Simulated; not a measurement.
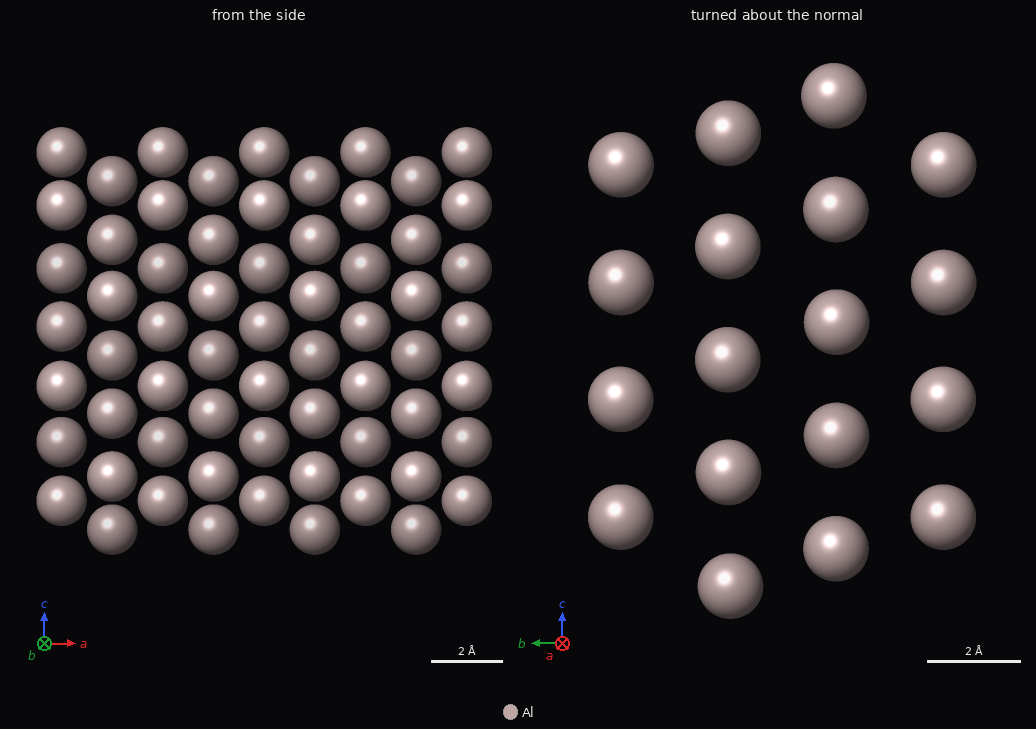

A spheres-only picture of a periodic slab, seen from the side and turned about the normal. The surface normal points up in side views; the vacuum is left out. 4×1 cells are drawn in the plane, with atoms at the edges repeated.

The cell holds 14 Al. The slab was cut from bulk Al (Fm-3m).

Q: What height do the atoms span?

A: About 11 Å from the lowest to the highest atom.

Q: Go down through the slab and list the planes.

A: 14 planes: Al / Al / Al / Al / Al / Al / Al / Al / Al / Al / Al / Al / Al / Al.

Q: Which crystal face is exposed?

A: (2 1 1).

Theory: DFT PBE, scalar-relativistic, plane waves, PAW. Numerical settings: plane waves up to 420 eV, 12×5×1 k-mesh, Gaussian smearing of 0.1 eV, no spin polarisation.

Q: What is the work function on either side?

A: 4.18 eV on both faces.

Starting structure: a structure based on an entry of the Crystallography Open Database, from which, or from its relaxed cell, a slab was cut. The atoms were relaxed in a fixed cell with DFT PBE, scalar-relativistic, plane waves, PAW.

The PBE relaxation behind this (14 atoms in its input) needed 2.4 min of wall time on one thread of Arm Neoverse V1, with a peak memory of 0.66 GiB. Launch command: `dft run input.yaml --threads 1 --pin off --max-ram 2560MiB --backend cpu --events-out ev --progress --plain --runs-dir out`. The host was shared with other jobs. The program was a development build.
